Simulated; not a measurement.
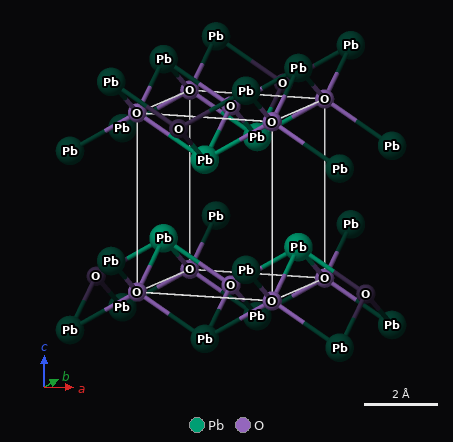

The figure gives a ball-and-stick picture of the atoms, viewed slightly off an axis. The frame is the simulation cell; atoms at its boundary are shown with their periodic copies. Bonds that leave the box are completed with the atoms at their other ends, in fainter colours.

The calculation's input:
```yaml
crystal:
  lattice:
    - [3.9804038208, 0.0, 0.0]
    - [0.0, 3.9804038208, 0.0]
    - [0.0, 0.0, 5.0009105968]
  atoms:
    - { symbol: Pb, position: [0.0, 0.5, 0.236632696] }
    - { symbol: Pb, position: [0.5, 0.0, 0.763367304] }
    - { symbol: O, position: [0.0, 0.0, 0.0] }
    - { symbol: O, position: [0.5, 0.5, 0.0] }
kpoints:
  mp_grid: { grid: [4, 4, 4] }
  band_path:
    path:
      - [0.0, 0.0, 0.0]
      - [0.0, 0.5, 0.0]
      - [0.5, 0.5, 0.0]
      - [0.0, 0.0, 0.5]
      - [0.0, 0.5, 0.5]
      - [0.5, 0.5, 0.5]
      - [0.0, 0.1, 0.0]
    npoints: 1
hamiltonian:
  xc: pbe0
scf:
  occupations: { method: fixed }
  n_extra_bands: 5
output:
  forces: true
  stress: true
  eigenvalues: true
```
Run as:
```sh
dft run input.yaml --threads 2 --pin off --max-ram 2211MiB --backend cpu --events-out ev --progress --plain --runs-dir out
```

Method used: unnamed code, DFT, PBE0, plane waves, PAW. It ran with E_cut = 420 eV, Brillouin-zone sampling on a 4×4×4 mesh, no spin polarisation.

### Is the electronic structure metallic or gapped?

A semiconductor at this level, with a gap of 2.54 eV, indirect; the smallest direct gap is 3.95 eV.

### Give the pressure and its sign.

The computed pressure is 0.6 GPa (compressed: it would expand).

The structure comes from a structure as deposited in the Crystallography Open Database. Earlier steps of the study may have refined or changed the cell and positions. It went into a calculation with the program.

Time and hardware: the PBE0 single point behind this (4 atoms in its input) took 2.2 min (wall time) on 2 threads (processor not recorded). The program was a development build.
